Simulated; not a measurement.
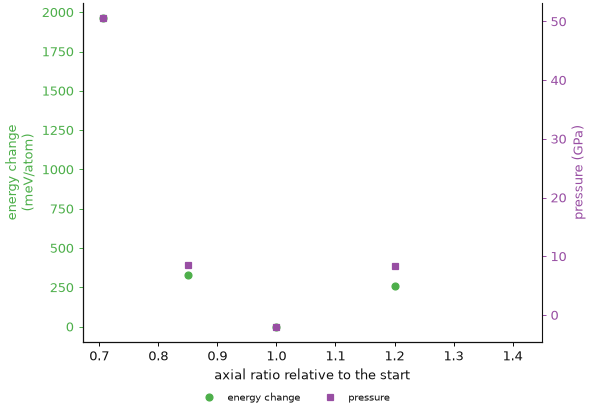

The figure shows the energy change and pressure against relative axial ratio for ZrS, space group Fm-3m (No. 225).

The given structure:
```
CELL_PARAMETERS angstrom
0.00000 2.62500 2.62500
2.62500 0.00000 2.62500
2.62500 2.62500 0.00000
ATOMIC_POSITIONS crystal
Zr 0.00000 0.00000 0.00000
S 0.50000 0.50000 0.50000
```

Calculation: deformation of a crystal at fixed volume, lengths along the axis scaled against those across it, fractional coordinates fixed, by plane-wave density functional theory with PAW datasets, free energies less that of the undisturbed cell, pressure positive in compression; scalar-relativistic. Level: r2SCAN, no spin polarisation.

- wave cutoff: 500 eV
- k mesh: 18×18×18
- occupations: Gaussian
- smearing width: 0.15 eV
- k shift: (0, 0, 0) (mesh steps)
- start: as given
- path: tetragonal
- axis direction: (0, 0, 1) (Cartesian unit vector)

The point at relative axial ratio 1.414 is left out of the plot. What does the calculation give there?

| axial ratio relative to the start | energy change (meV/atom) | pressure (GPa) |
| --- | --- | --- |
| 1.414 | 862 | 31.7 |

Keep in mind: reference crystal is not relaxed.

Time and hardware: 5 of the runs behind this (r2SCAN single point; inputs of 2 atoms) took 49 s to 2 min of wall time each (median 1.7 min), on one thread of AMD EPYC (Zen 3). Launch command: `dft run input.yaml --threads 1 --pin off --max-ram 2560MiB --backend cpu --events-out ev --progress --plain --runs-dir out`. The hosts were shared with other jobs. The program was a development build.
